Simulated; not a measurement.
A series of calculations on YOF

## 1. Vibrations

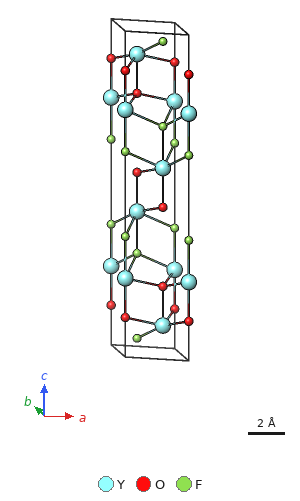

Lattice vibrations of a crystal of YOF at 0.98 times its rest volume, space group R-3m (No. 166), at the zone centre. A ball-and-stick model of the conventional cell (3 times the calculation's cell), seen slightly off an axis. Lengths and directions refer to the drawn axes.

The calculation used an electronic-structure code, DFT PBEsol, scalar-relativistic, plane waves, PAW.

The input:
```yaml
crystal:
  lattice:
    - [1.8755386455, 1.0828427419, 6.2233468039]
    - [-1.8755386455, 1.0828427419, 6.2233468039]
    - [0.0, -2.1656854837, 6.2233468039]
  atoms:
    - { symbol: "Y", position: [0.2415541284, 0.2415541284, 0.2415541284] }
    - { symbol: "Y", position: [0.7584458716, 0.7584458716, 0.7584458716] }
    - { symbol: O, position: [0.1213015318, 0.1213015318, 0.1213015318] }
    - { symbol: O, position: [0.8786984682, 0.8786984682, 0.8786984682] }
    - { symbol: F, position: [0.3696581154, 0.3696581154, 0.3696581154] }
    - { symbol: F, position: [0.6303418846, 0.6303418846, 0.6303418846] }
basis:
  ecutwfc: 420
kpoints:
  mp_grid: { grid: [6, 6, 6] }
hamiltonian:
  xc: pbesol
scf:
  occupations: { method: fixed }
output:
  eigenvalues: true
phonons:
  method: dfpt
  dielectric: true
  rigid_motions: translations
  eigenvectors: true
```

Run as
```bash
dft run input.yaml --threads 2 --pin off --max-ram 7168MiB --backend cpu --events-out ev --progress --plain --runs-dir out
```

Frequencies are those without the non-analytic (LO–TO) term.

Q: Give the spectrum at this point.

A: The calculation's cell holds 6 atoms, so there are 15 optical modes, in 10 levels. The optical modes span 3E_g + 2E_u + 3A₁g + 2A₂u. No level is unstable.

| level | symmetry | frequency (cm⁻¹) | activity |
| --- | --- | --- | --- |
| 1 | E_g | 138 | Raman-active |
| 2 | E_u | 239 | infrared-active |
| 3 | A₁g | 246 | Raman-active |
| 4 | A₂u | 257 | infrared-active |
| 5 | E_g | 315 | Raman-active |
| 6 | A₁g | 363 | Raman-active |
| 7 | E_u | 427 | infrared-active |
| 8 | E_g | 474 | Raman-active |
| 9 | A₁g | 479 | Raman-active |
| 10 | A₂u | 490 | infrared-active |

The modes drawn as arrows (one member of each degenerate set), 6 of the levels:

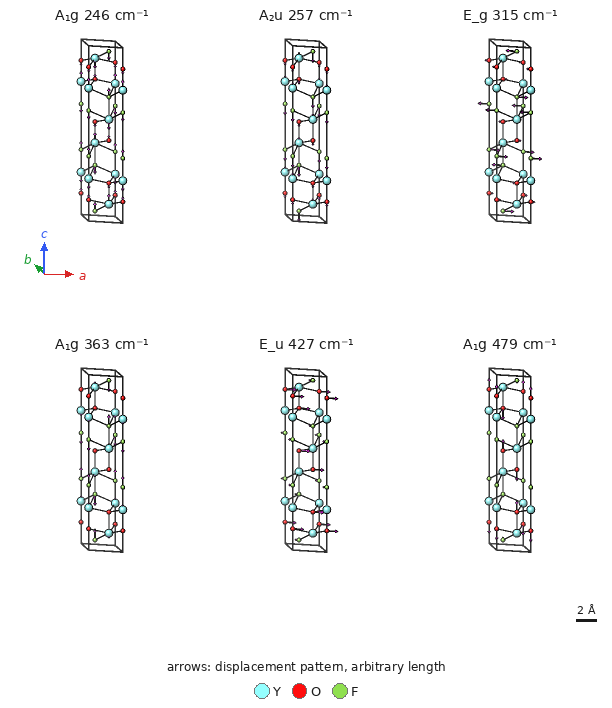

## 2. One mode

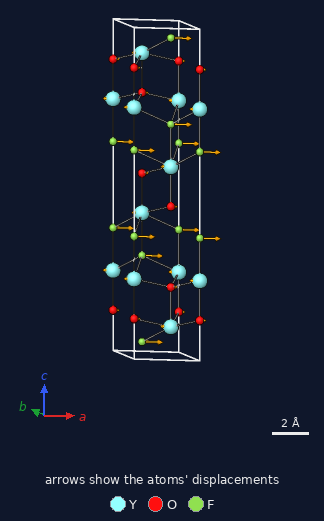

One vibrational mode of a crystal of YOF at the zone centre. The orange arrows give the relative displacements of the atoms. Style: ball-and-stick. Shown: the conventional cell (3 times the calculation's cell), slightly off an axis. Lengths and directions refer to the drawn axes.

The calculation used DFT PBEsol, scalar-relativistic, plane waves, PAW. (plane-wave cutoff 420 eV; k-point mesh 6 × 6 × 6; occupations fixed; no spin polarisation)

Frequencies are those without the non-analytic (LO–TO) term.

**Describe the mode and give its frequency.**

This is the E_u mode (doubly degenerate; one member of the set is drawn) at 227 cm⁻¹, optical level 2 of 10, counted from below, infrared-active by symmetry. The F and O sublattices move against the Y sublattice, along a; it stretches the F–Y bonds (2.42 Å); the kinetic energy is shared as F 77 %, Y 21 %, O 2 %. Its infrared intensity is 27 (D/Å)²/amu for the set.

## 3. Softest mode

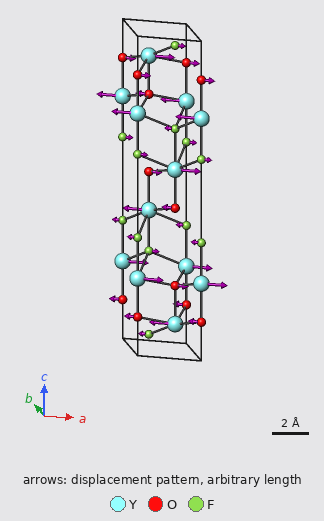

The lowest optical mode of a crystal of YOF relaxed at 6 GPa, space group R-3m (No. 166), at the zone centre. The purple arrows give the relative displacements of the atoms. Style: ball-and-stick. Shown: the conventional cell (3 times the calculation's cell), slightly off an axis. Lengths and directions refer to the drawn axes.

Computed with DFT PBEsol, scalar-relativistic, plane waves, PAW.

The input:
```yaml
crystal:
  lattice:
    - [1.8652519547, 1.0769037182, 6.1803224381]
    - [-1.8652519547, 1.0769037182, 6.1803224381]
    - [0.0, -2.1538074363, 6.1803224381]
  atoms:
    - { symbol: "Y", position: [0.241780868, 0.241780868, 0.241780868] }
    - { symbol: "Y", position: [0.758219132, 0.758219132, 0.758219132] }
    - { symbol: O, position: [0.1211231536, 0.1211231536, 0.1211231536] }
    - { symbol: O, position: [0.8788768464, 0.8788768464, 0.8788768464] }
    - { symbol: F, position: [0.3695379905, 0.3695379905, 0.3695379905] }
    - { symbol: F, position: [0.6304620095, 0.6304620095, 0.6304620095] }
basis:
  ecutwfc: 420
kpoints:
  mp_grid: { grid: [6, 6, 6] }
hamiltonian:
  xc: pbesol
scf:
  occupations: { method: fixed }
output:
  eigenvalues: true
phonons:
  method: dfpt
  dielectric: true
  rigid_motions: translations
  eigenvectors: true
```

Launched with:
```bash
dft run input.yaml --threads 2 --pin off --max-ram 7168MiB --backend cpu --events-out ev --progress --plain --runs-dir out
```

Frequencies are those without the non-analytic (LO–TO) term.

### Is the structure stable against all modes at this point?

Yes: this softest mode has a real frequency, and so have all others here. That speaks for this wave vector alone: the rest of the zone isn't judged here. This is the E_g mode (doubly degenerate; one member of the set is drawn) at 140 cm⁻¹, the lowest optical level, Raman-active by symmetry. All motion is along a; atoms of one kind move against one another, with no net shift of any sublattice; the kinetic energy is shared as Y 93 %, O 4 %, F 3 %.

Time and hardware: 3 timed runs behind this (PBEsol phonon) took 5.4 to 8.9 min of wall time each, on 2 threads of AMD EPYC (Zen 3) or Arm Neoverse V1. The hosts were shared, and the program was a development build.
